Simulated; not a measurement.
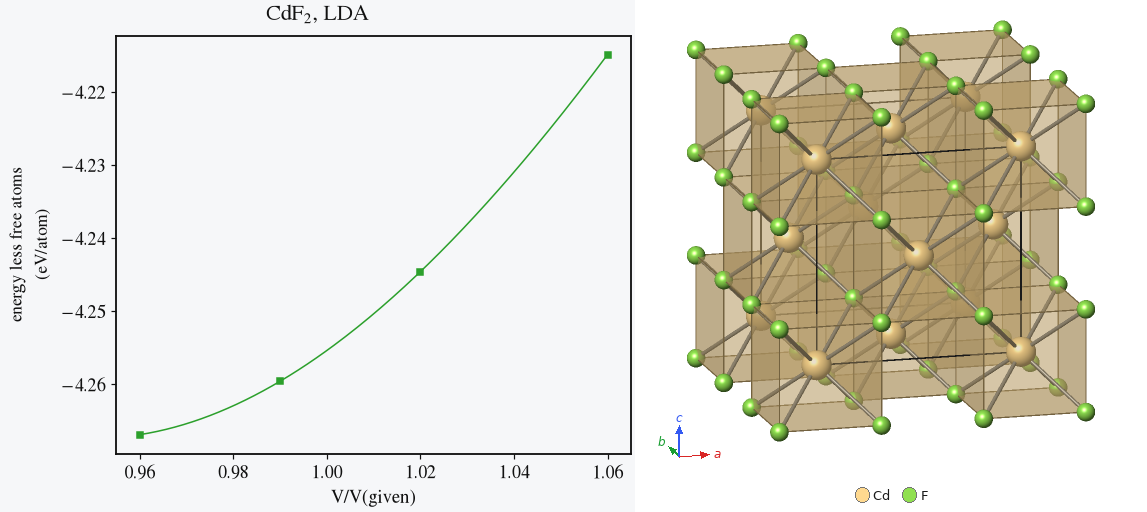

The picture above shows the energy less free atoms against V/V(given) for CdF₂, space group Fm-3m (No. 225). The conventional cell is drawn beside the plot.

The given structure:
```yaml
crystal:
  lattice:
    - [0.00000, 2.69400, 2.69400]
    - [2.69400, 0.00000, 2.69400]
    - [2.69400, 2.69400, 0.00000]
  atoms:
    - { symbol: Cd, position: [0.00000, 0.00000, 0.00000] }
    - { symbol: F, position: [0.25000, 0.25000, 0.25000] }
    - { symbol: F, position: [0.75000, 0.75000, 0.75000] }
```

Method: periodic Kohn-Sham DFT of a crystal at fixed atoms, scaled to the stated factor times the given cell; pressure positive in compression, energy less spherical unpolarised free atoms. Level: LDA.

method all-electron LAPW; relativity scalar; k mesh 8×8×8; occupations Fermi–Dirac; smearing width 0.02 eV; basis error target 1 (meV/atom); nucleus Gaussian.

V(given) is 13.03 Å³/atom.

From this curve and the settings, what does the calculation give for the pressure at the same points?

The pressure falls from −1.198 GPa at V/V(given) 0.96 to −10.611 GPa at 1.06.

```csv
V/V(given),pressure (GPa)
0.96,-1.198
0.99,-4.656
1.02,-7.529
1.06,-10.611
```

Caveats: the volumes run don't bracket the minimum of the energy, so any equilibrium value is extrapolated.

Time and hardware: 4 timed runs behind this (inputs of 3 atoms) needed 14 to 15 s of wall time each, on one thread of Arm Neoverse V1. Launch command: `dft run input.yaml --threads 1 --pin off --max-ram 4096MiB --backend cpu --events-out ev --progress --plain --runs-dir out`. The hosts were shared, and the program was a development build.
